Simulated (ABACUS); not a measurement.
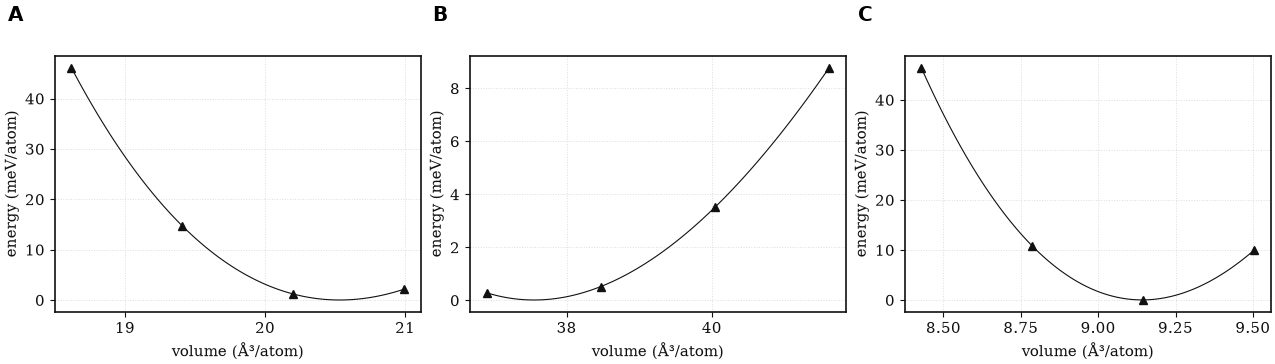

Each panel shows the energy against volume for one of these solids: BN, P6_3/mmc (No. 194); Na, Im-3m (No. 229); ZnS, P6_3mc (No. 186).

Calculation (ABACUS 3.10.1): DFT in plane waves or numerical atomic orbitals with pseudopotentials, no spin polarisation; energies at scaled volumes of the given cell, shape and fractions fixed, counted from the fit's minimum, third-order Birch-Murnaghan fit. Level: PBE.

Which panel belongs to which solid?

A is ZnS (energy from 1.19 meV/atom to 46.13 meV/atom, V0 20.53 Å³/atom, B0 69.3 GPa); B is Na (energy from 0.27 meV/atom to 8.78 meV/atom, V0 37.55 Å³/atom, B0 7.5 GPa); C is BN (energy from 0.00 meV/atom to 46.43 meV/atom, V0 9.142 Å³/atom, B0 236 GPa).

For BN, limits of the calculation: the atomic fractions, and in a volume scan the shape, are frozen while scaling, which makes layered, chain and framework solids too stiff.

For Na, limits of the calculation: coarse k mesh.

For ZnS, limits of the calculation: home made orbitals; the atomic fractions, and in a volume scan the shape, are frozen while scaling, which makes layered, chain and framework solids too stiff.

Timing: 13 of the runs behind this (PBE equation of state) took 3.4 to 19 s of wall time each (median 5.5 s), on 4 MPI ranks of various AMD EPYC and Intel Xeon processors. The hosts were shared, so the times are rough.
